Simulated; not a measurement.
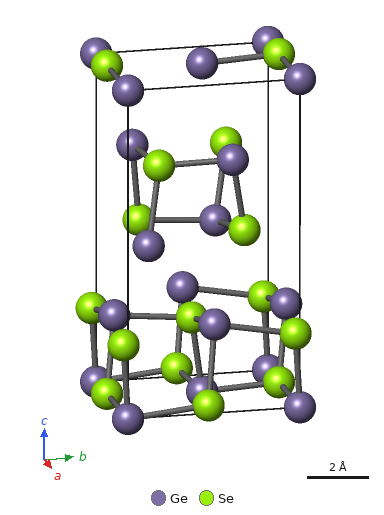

View slightly off an axis, drawn as a ball-and-stick model. The unit cell is drawn as a box.

The cell is given by a = 5.95 Å, b = 5.95 Å, c = 11.05 Å, α = 90.00°, β = 90.00°, γ = 97.78°.

The bonds drawn are Ge–Se up to 3.12 Å (cut-off distances).

The composition is GeSe.

**What does the coordination shell of Ge look like?**

Three Se in a trigonal pyramidal arrangement at about 2.4 to 2.8 Å.

**What lies around Se?**

Three Ge in a trigonal pyramidal arrangement at about 2.4 to 2.8 Å.

**What is the topology of the bonding, in broad terms?**

The contacts within bonding distance build GeSe layers parallel to (001).

The structure was taken from a structure as deposited in the Crystallography Open Database. The cell is a frame of a molecular-dynamics run on it. The program was used for an electronic-structure calculation on it.

At this level of theory the cell isn't at rest (forces up to 1.3 eV/Å), so its distances can differ from those at equilibrium, the more so the softer the solid.
